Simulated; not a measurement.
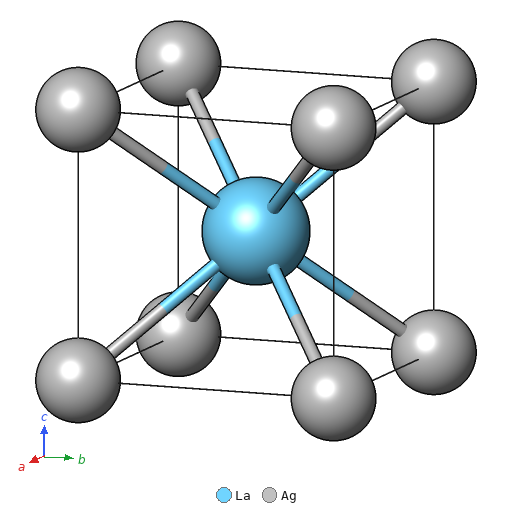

System: LaAg, space group P4/mmm (No. 123). The picture shows the conventional cell.

The given structure:
```
La Ag
1.0
     3.80799    0.00000    0.00000
     0.00000    3.80799    0.00000
     0.00000    0.00000    3.81828
La Ag
1 1
Direct
  0.50000 0.50000 0.50000
  0.00000 0.00000 0.00000
```

Input of one of the runs behind the figure:
```
crystal:
  lattice:
    - [3.80798897, 0.0, 0.0]
    - [0.0, 3.80798897, 0.0]
    - [0.0, 0.0, 3.81828074]
  atoms:
    - { symbol: La, position: [0.5, 0.5, 0.5] }
    - { symbol: Ag, position: [0.0, 0.0, 0.0] }
kpoints:
  mp_grid: { grid: [10, 10, 10] }
  band_path:
    path:
      - [0.0, 0.0, 0.0]
      - [0.0, 0.5, 0.0]
      - [0.5, 0.5, 0.0]
      - [0.0, 0.0, 0.0]
      - [0.0, 0.0, 0.5]
      - [0.0, 0.5, 0.5]
      - [0.5, 0.5, 0.5]
      - [0.0, 0.0, 0.5]
      - [0.0, 0.5, 0.0]
    npoints: 8
scf:
  occupations: { method: fermi_dirac, width: 0.05 }
hamiltonian:
  xc: pbesol
  pseudopotentials: { kind: paw }
output:
  forces: true
  stress: true
  eigenvalues: true
  efg: { contact_densities: true }
  populations: true
  bader: true
  dos: { projected: true, de: 0.2, e_range: [-14, 8] }
```

Computed with an electronic-structure code: periodic Kohn-Sham DFT of a crystal at fixed atoms, scaled to the stated factor times the given cell; pressure positive in compression. Level: PBEsol.

- method: frozen-core PAW
- relativity: scalar
- k mesh: 10×10×10
- occupations: Fermi–Dirac
- smearing width: 0.05 eV
- wave cutoff: 420 eV
- PAW set: soft_2

V(given) is 27.68 Å³/atom.

What does the calculation give for the pressure and largest field gradient Vzz against V/V(given)? The V/V(given) takes the values 0.941, 0.980, 1.000, 1.020, 1.060.

The pressure falls from 0.881 GPa at V/V(given) 0.941 to −4.841 GPa at 1.060, and changes sign near 0.956. The largest field gradient Vzz rises from −0.254 1e21 V/m² at V/V(given) 0.941 to −0.143 1e21 V/m² at 1.060. The volume at zero pressure from a fit of the pressures is 26.4 Å³/atom. The bulk modulus from that fit is 56.9 GPa.

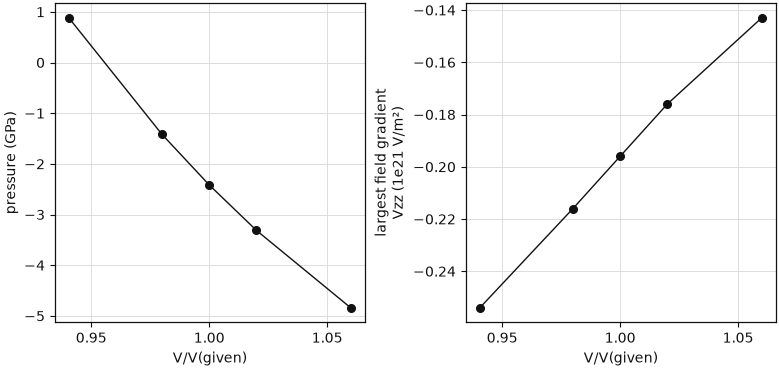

Limits of the calculation: PAW files made with PBE; field gradient without spin-orbit coupling on heavy atoms; no gap: field gradients move with the k mesh; no spin-orbit coupling on heavy atoms; the atomic fractions, and in a volume scan the shape, are frozen while scaling, which makes layered, chain and framework solids too stiff.

Time and hardware: 5 timed runs behind this (inputs of 2 atoms) took 8.5 to 19 s of wall time each (median 9 s), on one thread (processor not recorded). The program was a development build.
